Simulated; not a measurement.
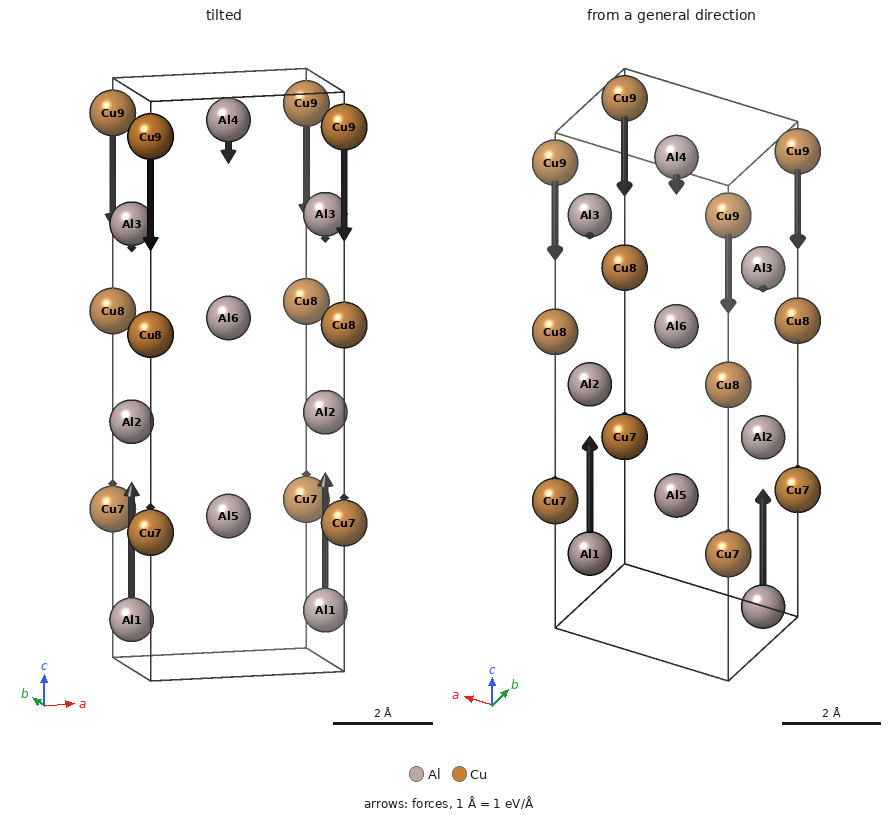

Crystal structure, spheres-only style, seen slightly off an axis and from a general direction. The simulation cell is drawn as a box. The arrows are the computed forces on the atoms.

System: Al2Cu. Level of theory and settings: unnamed code, DFT PBEsol, scalar-relativistic, plane waves, PAW, E_cut = 420 eV, the zone sampled with 11×16×4 points, Gaussian smearing of 0.15 eV, no spin polarisation.

Question: Could this be the end point of a relaxation?

Answer: No. The atoms still feel forces of up to about 2.4 eV/Å, far above a usual threshold of 0.01 to 0.03 eV/Å.

Question: Which atom is furthest from force balance?

Answer: Al1, about 2.4 eV/Å.

Origin of the cell: a structure listed in the Materials Project. The crystal was then opened or pressed together across a cut. It went into a calculation with the program.

Cost: the PBEsol single point behind this (9 atoms in its input) took 40 s of wall time on 2 threads of Intel Xeon at 2.7 GHz, with a peak memory of 0.94 GiB. The host was shared with other jobs. The program was a development build.
